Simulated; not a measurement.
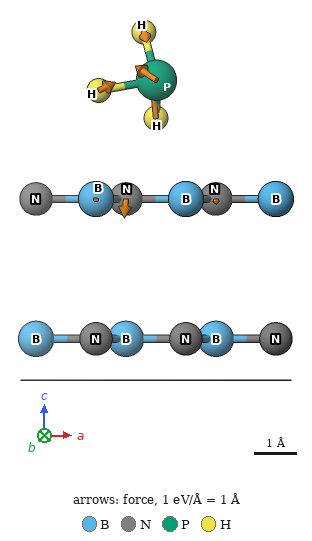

Starting geometry of a slab of composition B₁₈PH₃N₁₈ (cut from the P6_3/mmc phase) with the computed forces as orange arrows. The picture is a ball-and-stick view of the cell of the calculation, outlined in the plane, without the vacuum (origin shifted), seen along the b axis.

Case: 1 PH3 a cell, inverted, over a hollow B-B-B site. The slab is the (0 0 1) face of BN with PH3 on it. 18 atoms are held fixed.

Computed with an electronic-structure code, DFT PBE+D3(BJ), scalar-relativistic, plane waves, PAW. (plane-wave cutoff 420 eV; k-point mesh 3 × 3 × 1; occupations gaussian; smearing width 0.05 eV; no spin polarisation; dipole correction; atoms relaxed in a fixed cell; force threshold 0.04 eV/Å; at most 100 steps)

Q: What follows when this structure is relaxed?

A: It isn't relaxed: the largest force vector, on an H atom, is 0.97 eV/Å. The final displacements follow the starting forces only in part (cosine between the two patterns 0.39). After 13 accepted moves (14 points after the start) the energy has fallen by 0.322 eV per cell of the calculation. The largest force component goes from 0.91 to 0.025 eV/Å. 1 step only repeated the SCF at the same geometry. The forces were under the threshold at step 3 (counted from 0), but the run went on from there. The largest moves, 1.05 Å, are those of H atoms. Largest moves by element: H 1.05 Å, P 0.69 Å, N 0.05 Å, B 0.04 Å. The cell doesn't change. Near-neighbour distances that change, for instance: H–P 1.453 → 1.432 Å.

Limits of the set-up: the periodic images lie only 7.5 Å apart, so the values are limited by the cell's size.

Run time: the PBE+D3(BJ) relaxation behind this (40 atoms in its input) took 7.6 min (wall time) on 4 threads of Arm Neoverse V1, with a peak memory of 2.8 GiB. Launch command: `dft run input.yaml --threads 4 --pin off --max-ram 10240MiB --backend cpu --events-out ev --progress --plain --runs-dir out`. The host was shared with other jobs. The program was a development build.
